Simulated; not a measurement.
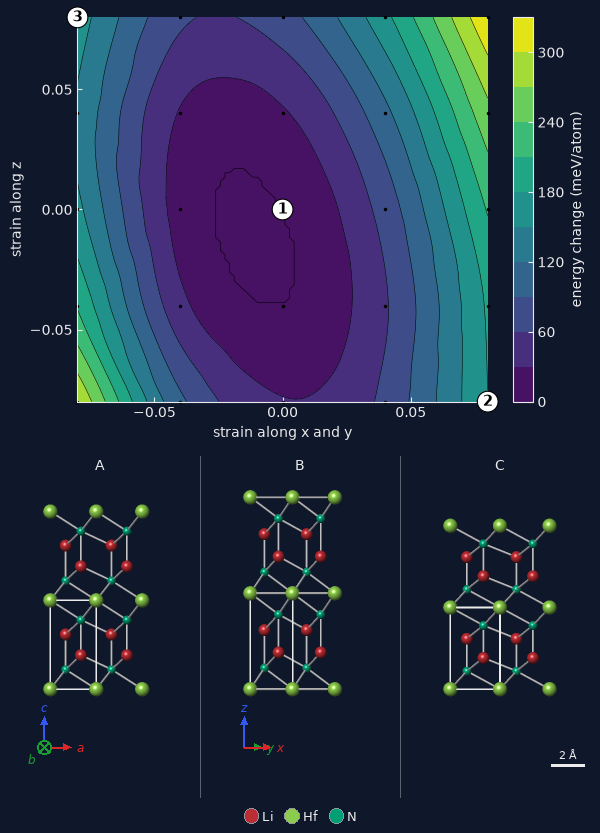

Solid Li2HfN2 (P-3m1): the cell is strained equally along x and y and separately along z, with the atoms kept at their fractional coordinates. x, y and z are the Cartesian axes of the input. The map is interpolated between the computed points (dots). The frames are shuffled; each belongs to one numbered point. A ball-and-stick model of the cell of the calculation, repeated 2 × 2 × 2 with one cell outlined, seen along the b axis.

The calculation used an electronic-structure code, DFT LDA, scalar-relativistic, plane waves, PAW. Settings: plane-wave cutoff 420 eV; k-point mesh 9 × 9 × 6; occupations gaussian; smearing width 0.05 eV; no spin polarisation. Energies (free energies at the smearing named) are counted from the cell as listed in its source, which wasn't relaxed.

**Which frame belongs to which numbered point?**

Point 1 is frame A, at (0.000, 0.000) and 0 meV/atom; 2 is frame C, at (0.080, −0.080) and 179 meV/atom; 3 is frame B, at (−0.080, 0.080) and 164 meV/atom. In pairs of (strain along x and y; strain along z): the lowest computed points lie at (0.000, 0.000), (0.000, −0.040) (0 meV/atom), the highest at (0.080, 0.080) (327 meV/atom). The valley is tilted: raising the in-plane strain is made harder by raising the strain along z. Over the ranges scanned the energy rises more along the first axis, the in-plane strain. The pressure runs from −29.5 GPa at (0.080, 0.080) to 63.8 GPa at (−0.080, −0.080).

Cost: 25 of the runs behind this (LDA single point; inputs of 5 atoms) took 1.5 to 2 s of wall time each (median 1.6 s), on one thread (processor not recorded). The program was a development build.
